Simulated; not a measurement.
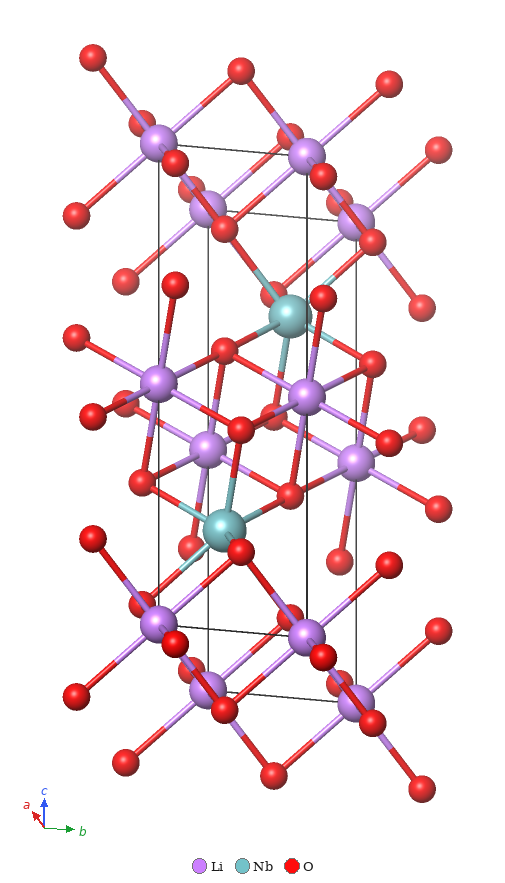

Figure: ball-and-stick view from a general direction. The frame is the conventional unit cell; atoms at its boundary are shown with their periodic copies. A few atoms beyond the faces are included.

LiNbO2, space group P6_3/mmc (No. 194), a = 2.90 Å, b = 2.90 Å, c = 10.44 Å, α = 90.00°, β = 90.00°, γ = 120.00°.

Computational set-up: DFT, dielectric-dependent PBE0 (fraction 1/eps_inf of PBE), plane waves, PAW, a 420 eV plane-wave basis, a 6×6×2 grid in reciprocal space, no spin polarisation.

Question: Is the electronic structure metallic or gapped?

Answer: A semiconductor at this level, with a gap of 2.32 eV, direct.

Question: What is the computed pressure?

Answer: The computed pressure is 0.5 GPa (compressed: it would expand).

The structure comes from a structure listed in the Materials Project. Earlier steps of the study may have refined or changed the cell and positions. A calculation with the program used it as input.

The run behind this (8 atoms in its input) needed 52 s of wall time on 4 threads of Intel Xeon 6975P-C (Granite Rapids), with a peak memory of 1.6 GiB. The host was shared, so the time is rough. The program was a development build.
